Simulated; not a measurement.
Ti$_{8}$Al$_{24}$F (slab)

Input

```
crystal:
  lattice:
    - [7.8665414453, 0.0, 0.0]
    - [0.0, 8.0154941106, 0.0]
    - [0.0, 0.0, 25.0747359992]
  atoms:
    - { symbol: Al, position: [0.25, 0.0, 0.3389866198] }
    - { symbol: Al, position: [0.25, 0.5, 0.3389866198] }
    - { symbol: Al, position: [0.75, 0.0, 0.3389866198] }
    - { symbol: Al, position: [0.75, 0.5, 0.3389866198] }
    - { symbol: Al, position: [0.5, 0.25, 0.3389866198] }
    - { symbol: Al, position: [0.5, 0.75, 0.3389866198] }
    - { symbol: Al, position: [0.0, 0.25, 0.3389866198] }
    - { symbol: Al, position: [0.0, 0.75, 0.3389866198] }
    - { symbol: Ti, position: [0.5, 0.0, 0.4145827906] }
    - { symbol: Ti, position: [0.5, 0.5, 0.4145827906] }
    - { symbol: Ti, position: [0.0, 0.0, 0.4145827906] }
    - { symbol: Ti, position: [0.0, 0.5, 0.4145827906] }
    - { symbol: Al, position: [0.75, 0.25, 0.4227658128] }
    - { symbol: Al, position: [0.75, 0.75, 0.4227658128] }
    - { symbol: Al, position: [0.25, 0.25, 0.4227658128] }
    - { symbol: Al, position: [0.25, 0.75, 0.4227658128] }
    - { symbol: Al, position: [0.5, 0.25, 0.4988611816] }
    - { symbol: Al, position: [0.5, 0.75, 0.4988611816] }
    - { symbol: Al, position: [0.0, 0.25, 0.4988611816] }
    - { symbol: Al, position: [0.0, 0.75, 0.4988611816] }
    - { symbol: Ti, position: [0.75, 0.0, 0.5056031676] }
    - { symbol: Ti, position: [0.75, 0.5, 0.5056031676] }
    - { symbol: Ti, position: [0.25, 0.0, 0.5056031676] }
    - { symbol: Ti, position: [0.25, 0.5, 0.5056031676] }
    - { symbol: Al, position: [0.5, 0.0, 0.5832137864] }
    - { symbol: Al, position: [0.5, 0.5, 0.5832137864] }
    - { symbol: Al, position: [0.0, 0.0, 0.5832137864] }
    - { symbol: Al, position: [0.0, 0.5, 0.5832137864] }
    - { symbol: Al, position: [0.75, 0.25, 0.5833062954] }
    - { symbol: Al, position: [0.75, 0.75, 0.5833062954] }
    - { symbol: Al, position: [0.25, 0.25, 0.5833062954] }
    - { symbol: Al, position: [0.25, 0.75, 0.5833062954] }
    - { symbol: F, position: [0.2576272401, 0.504366543, 0.5928776823] }
basis:
  ecutwfc: 420
kpoints:
  mp_grid: { grid: [4, 4, 1] }
hamiltonian:
  xc: pbe
scf:
  occupations: { method: gaussian, width: 0.1 }
output:
  forces: true
  eigenvalues: true
  write_density: true
  write_potential: true
  elf: true
  volumetric_format: npy
relax:
  adjacent_minimum: "off"
  f_tol: 0.02
  max_steps: 70
  constraints: [{ sites: [0, 1, 2, 3, 4, 5, 6, 7, 8, 9, 10, 11, 12, 13, 14, 15] }]
efield:
  axis: 3
  dipole_correction: true
  ramp_width: 0.04
```

Run with:

```sh
dft run input.yaml --threads 4 --pin off --max-ram 10240MiB --backend cpu --events-out ev --progress --plain --runs-dir out
```

The fields are those of the run's last geometry, not of the input's.

Relaxed with some atoms or directions held in place (force components of up to 0.3 eV/Å remain); computed without spin polarisation.

Method: DFT PBE, scalar-relativistic, plane waves, PAW.

> What will maps of the valence pseudo-density and electron localisation function show?

Ti–Al (2.79 Å): ρ is about 0.21 e/Å³ halfway; the ELF is about 0.35 at the midpoint.
Ti–Al (2.85 Å): ρ is about 0.2 e/Å³ halfway; the ELF is about 0.35 at the midpoint.

> Does the calculation make it a metal, or give it a gap?

It is metallic or semimetallic at this level of theory: no gap opens.

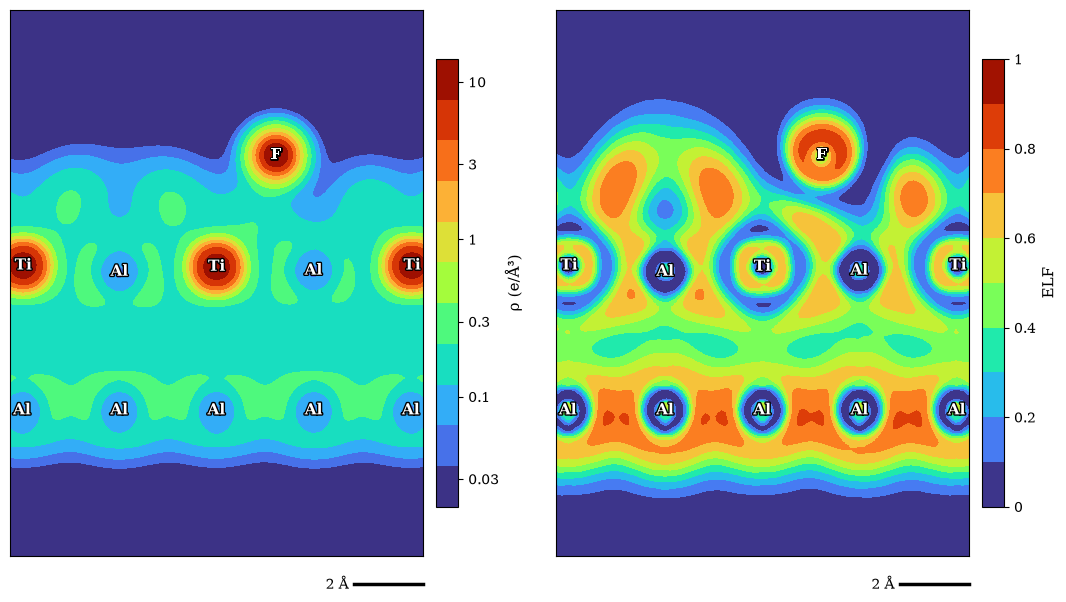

Computed valence pseudo-density and electron localisation function on the (11̄0) plane of the calculation cell, a cut from vacuum to vacuum, in this order. 

In a PAW calculation such maps are meaningful between the atoms, not at the nuclei.

Run time: the PBE relaxation behind this (33 atoms in its input) needed 8.3 min (wall time) on 4 threads of Intel Xeon 6975P-C (Granite Rapids), with a peak memory of 4.3 GiB. The host was shared with other jobs. The program was a development build.
